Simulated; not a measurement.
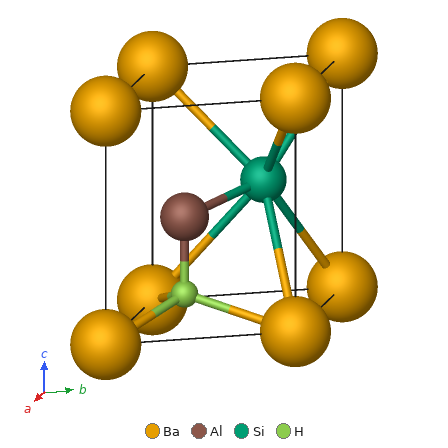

System: BaAlSiH, space group P3m1 (No. 156). The picture shows the conventional cell.

The given structure:
```
CELL_PARAMETERS angstrom
4.33423 0.00000 0.00000
-2.16711 3.75355 0.00000
0.00000 0.00000 5.26255
ATOMIC_POSITIONS crystal
Ba 0.00000 0.00000 0.00044
Al 0.66667 0.33333 0.46525
Si 0.33333 0.66667 0.54231
H 0.66667 0.33333 0.13491
```

How it was computed, with an electronic-structure code: volume and cell lengths of one structure relaxed by several density functionals; plane waves with PAW datasets, Γ-centred k mesh. All runs: no spin polarisation.

- occupations: Gaussian
- smearing width: 0.02 eV

The space group named is that of the starting cell.

Describe the result: the volume by functional. The cases: PBE+D3(BJ); PBEsol; PBE.

PBEsol gives 20.287 Å³/atom, PBE+D3(BJ) 20.363 Å³/atom and PBE 21.158 Å³/atom.

| functional | volume (Å³/atom) | gap on the k mesh (eV) |
| --- | --- | --- |
| PBE+D3(BJ) | 20.363 | 0.753 |
| PBEsol | 20.287 | 0.660 |
| PBE | 21.158 | 0.781 |

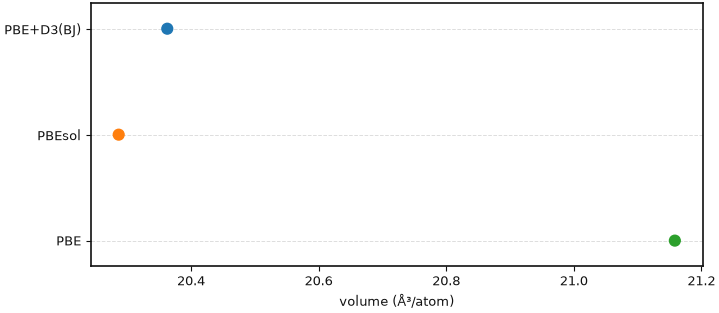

Caveats: a crossing between the sampled k points may be missed.

Wall time of the runs with 4 atoms in the input, where recorded: PBE+D3(BJ) cell relaxation, 26 s on one thread of Intel Xeon Platinum 8375C (Ice Lake); PBEsol cell relaxation, 32 s on one thread of Intel Xeon Platinum 8375C (Ice Lake); PBE cell relaxation, 44 s on one thread of Arm Neoverse V1. Each time covers all that its run computed. The hosts were shared, and the program was a development build.
